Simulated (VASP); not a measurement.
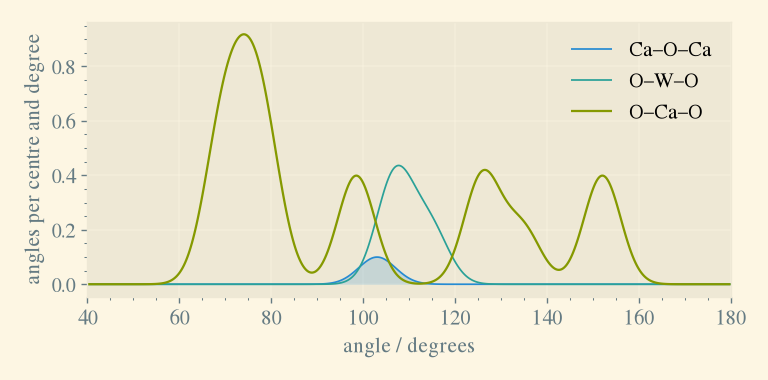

Bond-angle distributions computed from the structure of CaWO4; each angle is a Gaussian of σ = 4.0°. Bonds counted: Ca–O up to 2.95 Å, O–W up to 2.26 Å. Structure used: an entry of the Crystallography Open Database, as set up for an electronic-structure calculation.

**Where do the angles cluster?**

Ca–O–Ca: 103° (1 per centre)
O–W–O: 107–115° (6 per centre)
O–Ca–O: 69–80° (14 per centre); 99° (4 per centre); 126–135° (6 per centre); 152° (4 per centre)

**What coordination geometry do the angles point to, counting the bonds named above alone?**

W has 4 O neighbours in a tetrahedral arrangement (distorted).

The structure has space group I4_1/a (No. 88); other forms of this composition would give other results.

Time and hardware: the PBEsol single point behind this (12 atoms in its input) took 3.7 min of wall time on 4 MPI ranks of Intel Xeon 6975P-C (Granite Rapids). The command was `mpirun -np 4 vasp_std > vasp.out`. The host was shared with other jobs.
